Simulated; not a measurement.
# Geometry relaxation of CO₂ (part 1 of 3)

The run: geometry relaxation of CO₂ (Pbcn, 12 atoms in the cell). Method and program: DFT, PBE, plane-wave PAW, default files, scalar-relativistic, no spin polarisation.

The structure derives from an entry of the Crystallography Open Database. It belongs to a series of runs on one base structure; here: ions relaxed at fixed cell. Figures and captions count atoms from 1; the log counts them from 0 in places.

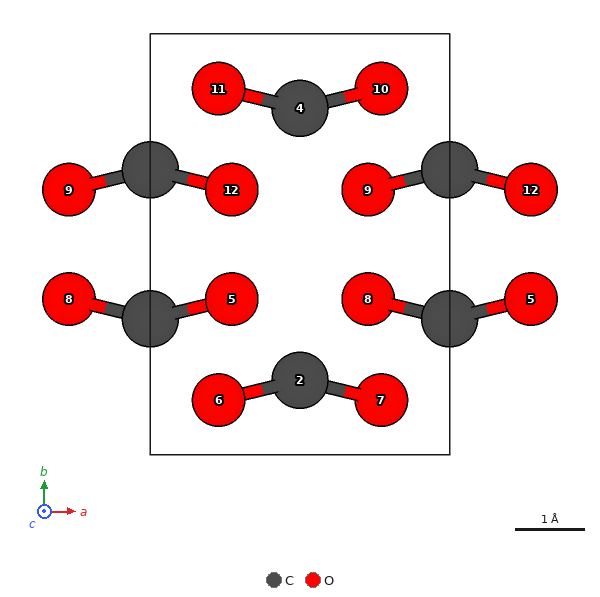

Figure 1. The structure as given in the input (ball-and-stick view of the cell of the calculation, along the c axis; atoms are numbered from 1 in the order of the input). Near neighbours in the crystal (not all of them lie inside the picture): C has 2 O at 1.53 Å; O has 1 C at 1.53 Å.

Input file:
```yaml
crystal:
  lattice:
    - [4.3441, 0.0, 0.0]
    - [0.0, 6.111, 0.0]
    - [0.0, 0.0, 4.285]
  atoms:
    - { symbol: C, position: [0.0, 0.323, 0.25] }
    - { symbol: C, position: [0.5, 0.177, 0.75] }
    - { symbol: C, position: [0.0, 0.677, 0.75] }
    - { symbol: C, position: [0.5, 0.823, 0.25] }
    - { symbol: O, position: [0.272, 0.37, 0.467] }
    - { symbol: O, position: [0.228, 0.13, 0.967] }
    - { symbol: O, position: [0.772, 0.13, 0.533] }
    - { symbol: O, position: [0.728, 0.37, 0.033] }
    - { symbol: O, position: [0.728, 0.63, 0.533] }
    - { symbol: O, position: [0.772, 0.87, 0.033] }
    - { symbol: O, position: [0.228, 0.87, 0.467] }
    - { symbol: O, position: [0.272, 0.63, 0.967] }
kpoints:
  mp_grid: { grid: [6, 5, 6] }
scf:
  occupations: { method: fermi_dirac, width: 0.01 }
hamiltonian:
  xc: pbe
  pseudopotentials: { kind: paw }
output:
  forces: true
  stress: true
  populations: true
  efg: { quadrupole_moments_barn: { O: -0.02558 }, contact_densities: true }
  write_density: true
  write_potential: true
  elf: true
  volumetric_format: npy
relax:
  f_tol: 0.02
  max_steps: 60
```

Run as:
```bash
dft run input.yaml --threads 1 --pin off --max-ram 3072MiB --backend cpu --events-out ev --progress --plain --runs-dir out
```

Output:
```
Warning: output.stress: scf.convergence.dr2_threshold = 1e-7 eV (the SCF's general default) is looser than the 1.2e-9 eV advised for a printed stress (1e-10 eV for each atom of the cell: 12). What an SCF threshold leaves in a stress goes as its square root, and in the free energy as the threshold itself, and one threshold admits the most on a small cell: of the crystals measured, under no hybrid functional and no lock of the moments, on runs that ended without the residual-converged pass, on stresses that held no estimate of that error, the worst erred by over 100 MPa in a component at 1e-7 eV an atom and by under 5 at 1e-10. Every solve of this run answers to scf.convergence.dr2_threshold, and the tensor of one is reported: a single SCF on the reported geometry and on this run's grids (its basis.xc_grid and basis.ecutrho_ratio typed), with scf.convergence.dr2_threshold at 1.2e-9 eV or tighter, prints it and tightens no other solve. Else set scf.convergence.dr2_threshold to 1.2e-9 eV or tighter. The threshold is an SCF's pass mark: one that does not reach it within its budget of iterations ends unconverged, or closes short of it on a stop that the run arms, and scf.convergence.dr2_threshold's page says what that costs each kind of run
Engine: dft, aarch64-unknown-linux-gnu
Pseudopotentials: kind: paw
Pseudopotential: C, paw, valence charge 4, recommended cutoff 420 eV (normal), C.paw
Pseudopotential: O, paw, valence charge 6, recommended cutoff 420 eV (normal), O.paw
Functional definition: PBE
  parameter kappa = 0.804
  parameter beta = 0.06672455060314922
  exchange = pbe_x(kappa = kappa, mu = beta*pi^2/3)
  correlation = pbe_c(beta = beta)
Crystal: 12 atoms, lattice volume = 113.753 Å³
Basis set: ecut = 420 eV, 2209 PW (Γ), exchange–correlation on 60×90×60 points (8 copies of the dense FFT grid, shifted against one another)
Bands: 44, of which v1, the nominal top of the filled ones, is band 32 counted from 1 (31 counted from 0)
Symmetry: 8 space group operations
Space group: Pbcn (ITA 60), of the structure as read, at distance tolerance 4.8e-5 Å
k-points: 48 of 180
Non-local potential: C, projectors of the file, l = 0: 2, l = 1: 2, l = 2: 1
Non-local potential: O, projectors of the file, l = 0: 2, l = 1: 2, l = 2: 1
PAW form: soft (Blöchl's): semilocal exchange-correlation on the pseudo side does not see the compensation charge
PAW one-centre angular grid: C, 110 points (default); XC on 64 Gauss nodes
PAW one-centre angular grid: O, 110 points (default); XC on 64 Gauss nodes
Initial density: superposition of atomic densities (neutral atoms: chi_scale 0, normalization atom), corrected by the library's trained network
Initial wavefunctions: pseudopotential atomic-orbital guess
Functional: x = pbe(κ = 0.804, μ = 0.2195149727645171), c = pbe(β = 0.06672455060314922)
SCF iter   1: F=—  HF=-5513.081960 eV  |F-HF|=—  |Δ(HF+E_count)|=         —  Δρ=1.24e-2  dr2=6.20e-2  ethr=1.77e-3  ⟨swp⟩=5.5  Hψ=7425  notcnv=0
preconditioner: auto → Resta (q_TF=auto, 2.479 Å⁻¹)  ε∞=7.2  [insulator: Δε(μ)=0.588 eV  Ē_g=11.196 eV  σ=0.010 eV  W_gap=1.00  n_scr=28 (ndim 8)  ℏωp=27.9 eV  f_vac=0.000  D(μ)=0.00/eV (n_scr^D=0)  ε∞_Penn≈7.2]
SCF iter   2: F=—  HF=-5513.075670 eV  |F-HF|=—  |Δ(HF+E_count)|=   6.29e-3  Δρ=6.28e-3  dr2=2.05e-2  ethr=9.69e-5  ⟨swp⟩=2.0  Hψ=2768  notcnv=0  defer=226
SCF iter   3: F=—  HF=-5513.073984 eV  |F-HF|=—  |Δ(HF+E_count)|=   1.69e-3  Δρ=7.96e-4  dr2=6.29e-4  ethr=3.21e-5  ⟨swp⟩=3.0  Hψ=3636  notcnv=0  defer=283
SCF iter   4: F=—  HF=-5513.074008 eV  |F-HF|=—  |Δ(HF+E_count)|=   2.46e-5  Δρ=1.29e-4  dr2=1.88e-5  ethr=9.82e-7  ⟨swp⟩=2.4  Hψ=3275  notcnv=0  defer=283
iter 5 did not close the SCF: its close was put off for the readings that it lacked (scf_convergence_deferred on its scf_iter line)
SCF iter   5: F=-5513.074023 eV  HF=-5513.074022 eV  |F-HF|=1.24e-6  |Δ(HF+E_count)|=   1.36e-5  Δρ=3.35e-5  dr2=1.14e-6  ethr=2.93e-8  ⟨swp⟩=2.2  Hψ=3175  notcnv=0  defer=283
SCF iter   6: F=-5513.074023 eV  HF=-5513.074023 eV  |F-HF|=6.34e-8  |Δ(HF+E_count)|=   1.36e-6  Δρ=6.99e-6  dr2=6.33e-8  ethr=1.78e-9  ⟨swp⟩=6.0  Hψ=12536  notcnv=0
SCF 1 converged in 6 iterations: F = -5513.074023 eV  dr2 = 6.33e-8
  greatest PAW one-centre occupation: 0.879 electrons in one spin orbital (limit 2), on the O atom at site 9 (counted from 0), in its partial waves of l = 0
relax step   1: F+E_penalty+E_count = -5513.07402317 eV  Δ(F+E_penalty+E_count) = +0.000e0 eV  max|allowed force component| = 5.914e0 eV/Å  Δτ_max = 0.0000 Å  (6 SCF iters, dr2 threshold 1.00e-5 eV, accepted)
Initial density: handed on by an earlier stage of this run
Initial wavefunctions: those handed on with the density
iter 1 solved again at ethr=3.10e-3 eV; its pass at ethr=3.10e-3 eV (dr2=1.98e0 eV) is discarded
SCF iter   1: F=—  HF=-5523.235463 eV  |F-HF|=—  |Δ(HF+E_count)|=         —  Δρ=8.13e-2  dr2=1.99e0  ethr=3.10e-3  ⟨swp⟩=1.0  Hψ=8849  notcnv=0  defer=176
preconditioner: auto → Resta (q_TF=auto, 2.479 Å⁻¹)  ε∞=5.5  [insulator: Δε(μ)=2.012 eV  Ē_g=13.109 eV  σ=0.010 eV  W_gap=1.00  n_scr=28 (ndim 8)  ℏωp=27.9 eV  f_vac=0.000  D(μ)=0.00/eV (n_scr^D=0)  ε∞_Penn≈5.5]
SCF iter   2: F=—  HF=-5522.997882 eV  |F-HF|=—  |Δ(HF+E_count)|=   2.38e-1  Δρ=3.86e-2  dr2=4.63e-1  ethr=3.10e-3  ⟨swp⟩=3.0  Hψ=3456  notcnv=0  defer=176
SCF iter   3: F=—  HF=-5522.974725 eV  |F-HF|=—  |Δ(HF+E_count)|=   2.32e-2  Δρ=3.51e-3  dr2=7.84e-3  ethr=7.23e-4  ⟨swp⟩=2.0  Hψ=3456  notcnv=0  defer=190
SCF iter   4: F=—  HF=-5522.976874 eV  |F-HF|=—  |Δ(HF+E_count)|=   2.15e-3  Δρ=6.68e-4  dr2=4.89e-4  ethr=1.23e-5  ⟨swp⟩=2.0  Hψ=4041  notcnv=0  defer=192
SCF iter   5: F=—  HF=-5522.977110 eV  |F-HF|=—  |Δ(HF+E_count)|=   2.36e-4  Δρ=1.18e-4  dr2=1.76e-5  ethr=7.64e-7  ⟨swp⟩=2.5  Hψ=3492  notcnv=0  defer=192
SCF iter   6: F=-5522.977124 eV  HF=-5522.977123 eV  |F-HF|=5.66e-7  |Δ(HF+E_count)|=   1.32e-5  Δρ=2.78e-5  dr2=9.01e-7  ethr=2.76e-8  ⟨swp⟩=9.0  Hψ=13744  notcnv=0
SCF 2 converged in 6 iterations: F = -5522.977124 eV  dr2 = 9.01e-7
  greatest PAW one-centre occupation: 0.875 electrons in one spin orbital (limit 2), on the O atom at site 9 (counted from 0), in its partial waves of l = 0
relax step   2: F+E_penalty+E_count = -5522.97712385 eV  Δ(F+E_penalty+E_count) = -9.903e0 eV  max|allowed force component| = 5.878e0 eV/Å  Δτ_max = 0.1966 Å  (6 SCF iters, dr2 threshold 1.00e-4 eV, accepted)
SCF iter   1: F=—  HF=-5534.039704 eV  |F-HF|=—  |Δ(HF+E_count)|=         —  Δρ=8.21e-2  dr2=4.13e0  ethr=3.10e-3  ⟨swp⟩=5.0  Hψ=7893  notcnv=0  defer=184
preconditioner: auto → Resta (q_TF=auto, 2.479 Å⁻¹)  ε∞=3.8  [insulator: Δε(μ)=4.159 eV  Ē_g=16.614 eV  σ=0.010 eV  W_gap=1.00  n_scr=28 (ndim 8)  ℏωp=27.9 eV  f_vac=0.028  D(μ)=0.00/eV (n_scr^D=0)  ε∞_Penn≈3.8]
SCF iter   2: F=—  HF=-5532.875204 eV  |F-HF|=—  |Δ(HF+E_count)|=    1.16e0  Δρ=3.49e-2  dr2=7.71e-1  ethr=3.10e-3  ⟨swp⟩=2.0  Hψ=3989  notcnv=0  defer=192
SCF iter   3: F=—  HF=-5532.673831 eV  |F-HF|=—  |Δ(HF+E_count)|=   2.01e-1  Δρ=8.06e-3  dr2=5.48e-2  ethr=1.21e-3  ⟨swp⟩=2.8  Hψ=3794  notcnv=0  defer=192
SCF iter   4: F=—  HF=-5532.662999 eV  |F-HF|=—  |Δ(HF+E_count)|=   1.08e-2  Δρ=2.63e-3  dr2=2.28e-3  ethr=8.56e-5  ⟨swp⟩=2.1  Hψ=3685  notcnv=0  defer=192
SCF iter   5: F=—  HF=-5532.664866 eV  |F-HF|=—  |Δ(HF+E_count)|=   1.87e-3  Δρ=3.36e-4  dr2=7.12e-5  ethr=3.56e-6  ⟨swp⟩=2.2  Hψ=3577  notcnv=0  defer=192
SCF iter   6: F=-5532.664963 eV  HF=-5532.664959 eV  |F-HF|=3.78e-6  |Δ(HF+E_count)|=   9.25e-5  Δρ=5.20e-5  dr2=2.55e-6  ethr=1.11e-7  ⟨swp⟩=10.1  Hψ=17445  notcnv=0
SCF 3 converged in 6 iterations: F = -5532.664963 eV  dr2 = 2.55e-6
  greatest PAW one-centre occupation: 0.884 electrons in one spin orbital (limit 2), on the O atom at site 9 (counted from 0), in its partial waves of l = 0
relax step   3: F+E_penalty+E_count = -5532.66496253 eV  Δ(F+E_penalty+E_count) = -9.688e0 eV  max|allowed force component| = 4.439e0 eV/Å  Δτ_max = 0.1950 Å  (6 SCF iters, dr2 threshold 1.00e-4 eV, accepted)
iter 1 solved again at ethr=3.94e-4 eV; its pass at ethr=3.10e-3 eV (dr2=2.52e-1 eV) is discarded
SCF iter   1: F=—  HF=-5533.638130 eV  |F-HF|=—  |Δ(HF+E_count)|=         —  Δρ=2.18e-2  dr2=2.48e-1  ethr=3.94e-4  ⟨swp⟩=1.6  Hψ=9309  notcnv=0  defer=192
preconditioner: auto → Resta (q_TF=auto, 2.479 Å⁻¹)  ε∞=3.7  [insulator: Δε(μ)=4.784 eV  Ē_g=16.944 eV  σ=0.010 eV  W_gap=1.00  n_scr=28 (ndim 8)  ℏωp=27.9 eV  f_vac=0.027  D(μ)=0.00/eV (n_scr^D=0)  ε∞_Penn≈3.7]
SCF iter   2: F=—  HF=-5533.580791 eV  |F-HF|=—  |Δ(HF+E_count)|=   5.73e-2  Δρ=1.05e-2  dr2=5.13e-2  ethr=3.88e-4  ⟨swp⟩=3.0  Hψ=3627  notcnv=0  defer=192
SCF iter   3: F=—  HF=-5533.570588 eV  |F-HF|=—  |Δ(HF+E_count)|=   1.02e-2  Δρ=3.33e-3  dr2=8.05e-3  ethr=8.01e-5  ⟨swp⟩=2.0  Hψ=3783  notcnv=0  defer=192
SCF iter   4: F=—  HF=-5533.569054 eV  |F-HF|=—  |Δ(HF+E_count)|=   1.53e-3  Δρ=6.83e-4  dr2=4.44e-4  ethr=1.26e-5  ⟨swp⟩=2.5  Hψ=3614  notcnv=0  defer=192
SCF iter   5: F=—  HF=-5533.569113 eV  |F-HF|=—  |Δ(HF+E_count)|=   5.86e-5  Δρ=1.07e-4  dr2=1.72e-5  ethr=1.56e-7  ⟨swp⟩=9.4  Hψ=16915  notcnv=0
SCF iter   6: F=-5533.569125 eV  HF=-5533.569125 eV  |F-HF|=6.36e-7  |Δ(HF+E_count)|=   1.20e-5  Δρ=2.40e-5  dr2=5.78e-7  ethr=2.69e-8  ⟨swp⟩=10.0  Hψ=15099  notcnv=0
SCF 4 converged in 6 iterations: F = -5533.569125 eV  dr2 = 5.78e-7
  greatest PAW one-centre occupation: 0.886 electrons in one spin orbital (limit 2), on the O atom at site 9 (counted from 0), in its partial waves of l = 0
relax step   4: F+E_penalty+E_count = -5533.56912526 eV  Δ(F+E_penalty+E_count) = -9.042e-1 eV  max|allowed force component| = 3.111e0 eV/Å  Δτ_max = 0.0828 Å  (6 SCF iters, dr2 threshold 1.00e-4 eV, accepted)
iter 1 solved again at ethr=2.96e-4 eV; its pass at ethr=3.10e-3 eV (dr2=1.89e-1 eV) is discarded
SCF iter   1: F=—  HF=-5535.312312 eV  |F-HF|=—  |Δ(HF+E_count)|=         —  Δρ=1.96e-2  dr2=1.85e-1  ethr=2.96e-4  ⟨swp⟩=1.3  Hψ=9265  notcnv=0  defer=190
preconditioner: auto → Resta (q_TF=auto, 2.479 Å⁻¹)  ε∞=3.7  [insulator: Δε(μ)=5.964 eV  Ē_g=17.064 eV  σ=0.010 eV  W_gap=1.00  n_scr=28 (ndim 8)  ℏωp=27.9 eV  f_vac=0.029  D(μ)=0.00/eV (n_scr^D=0)  ε∞_Penn≈3.7]
SCF iter   2: F=—  HF=-5535.284646 eV  |F-HF|=—  |Δ(HF+E_count)|=   2.77e-2  Δρ=9.28e-3  dr2=3.61e-2  ethr=2.90e-4  ⟨swp⟩=3.0  Hψ=3707  notcnv=0  defer=190
SCF iter   3: F=—  HF=-5535.283135 eV  |F-HF|=—  |Δ(HF+E_count)|=   1.51e-3  Δρ=3.04e-3  dr2=5.90e-3  ethr=5.64e-5  ⟨swp⟩=2.9  Hψ=3796  notcnv=0  defer=190
SCF iter   4: F=—  HF=-5535.282529 eV  |F-HF|=—  |Δ(HF+E_count)|=   6.05e-4  Δρ=6.14e-4  dr2=3.65e-4  ethr=9.22e-6  ⟨swp⟩=2.6  Hψ=3654  notcnv=0  defer=190
SCF iter   5: F=—  HF=-5535.282596 eV  |F-HF|=—  |Δ(HF+E_count)|=   6.71e-5  Δρ=1.14e-4  dr2=1.33e-5  ethr=1.56e-7  ⟨swp⟩=9.2  Hψ=16860  notcnv=0
SCF iter   6: F=-5535.282609 eV  HF=-5535.282608 eV  |F-HF|=6.82e-7  |Δ(HF+E_count)|=   1.20e-5  Δρ=2.22e-5  dr2=6.20e-7  ethr=2.08e-8  ⟨swp⟩=10.0  Hψ=14946  notcnv=0
SCF 5 converged in 6 iterations: F = -5535.282609 eV  dr2 = 6.20e-7
  greatest PAW one-centre occupation: 0.887 electrons in one spin orbital (limit 2), on the O atom at site 11 (counted from 0), in its partial waves of l = 0
relax step   5: F+E_penalty+E_count = -5535.28260899 eV  Δ(F+E_penalty+E_count) = -1.713e0 eV  max|allowed force component| = 1.917e0 eV/Å  Δτ_max = 0.0983 Å  (6 SCF iters, dr2 threshold 1.00e-4 eV, accepted)
iter 1 solved again at ethr=1.15e-3 eV; its pass at ethr=3.10e-3 eV (dr2=7.34e-1 eV) is discarded
SCF iter   1: F=—  HF=-5536.019254 eV  |F-HF|=—  |Δ(HF+E_count)|=         —  Δρ=4.04e-2  dr2=7.37e-1  ethr=1.15e-3  ⟨swp⟩=1.0  Hψ=10246  notcnv=0  defer=187
preconditioner: auto → Resta (q_TF=auto, 2.479 Å⁻¹)  ε∞=3.9  [insulator: Δε(μ)=6.493 eV  Ē_g=16.245 eV  σ=0.010 eV  W_gap=1.00  n_scr=28 (ndim 8)  ℏωp=27.9 eV  f_vac=0.028  D(μ)=0.00/eV (n_scr^D=0)  ε∞_Penn≈3.9]
SCF iter   2: F=—  HF=-5535.899065 eV  |F-HF|=—  |Δ(HF+E_count)|=   1.20e-1  Δρ=2.03e-2  dr2=1.77e-1  ethr=1.15e-3  ⟨swp⟩=2.5  Hψ=2860  notcnv=0  defer=187
SCF iter   3: F=—  HF=-5535.892230 eV  |F-HF|=—  |Δ(HF+E_count)|=   6.83e-3  Δρ=3.97e-3  dr2=1.15e-2  ethr=2.77e-4  ⟨swp⟩=2.2  Hψ=3612  notcnv=0  defer=187
SCF iter   4: F=—  HF=-5535.890920 eV  |F-HF|=—  |Δ(HF+E_count)|=   1.31e-3  Δρ=1.41e-3  dr2=2.04e-3  ethr=1.80e-5  ⟨swp⟩=2.0  Hψ=3848  notcnv=0  defer=187
SCF iter   5: F=—  HF=-5535.891175 eV  |F-HF|=—  |Δ(HF+E_count)|=   2.55e-4  Δρ=5.19e-4  dr2=2.89e-4  ethr=3.19e-6  ⟨swp⟩=2.9  Hψ=3469  notcnv=0  defer=187
SCF iter   6: F=—  HF=-5535.891259 eV  |F-HF|=—  |Δ(HF+E_count)|=   8.33e-5  Δρ=1.11e-4  dr2=1.48e-5  ethr=1.56e-7  ⟨swp⟩=9.0  Hψ=16404  notcnv=0
SCF iter   7: F=-5535.891266 eV  HF=-5535.891266 eV  |F-HF|=2.45e-7  |Δ(HF+E_count)|=   7.23e-6  Δρ=1.27e-5  dr2=2.75e-7  ethr=2.32e-8  ⟨swp⟩=10.0  Hψ=14967  notcnv=0
SCF 6 converged in 7 iterations: F = -5535.891266 eV  dr2 = 2.75e-7
  greatest PAW one-centre occupation: 0.886 electrons in one spin orbital (limit 2), on the O atom at site 11 (counted from 0), in its partial waves of l = 0
relax step   6: F+E_penalty+E_count = -5535.89126614 eV  Δ(F+E_penalty+E_count) = -6.087e-1 eV  max|allowed force component| = 2.255e0 eV/Å  Δτ_max = 0.1977 Å  (7 SCF iters, dr2 threshold 1.00e-4 eV, accepted)
```

Timing: the run behind this (12 atoms in its input) needed 4.3 min on one thread of Arm Neoverse N1, with a peak memory of 0.47 GiB. The host was shared, and the program was a development build.
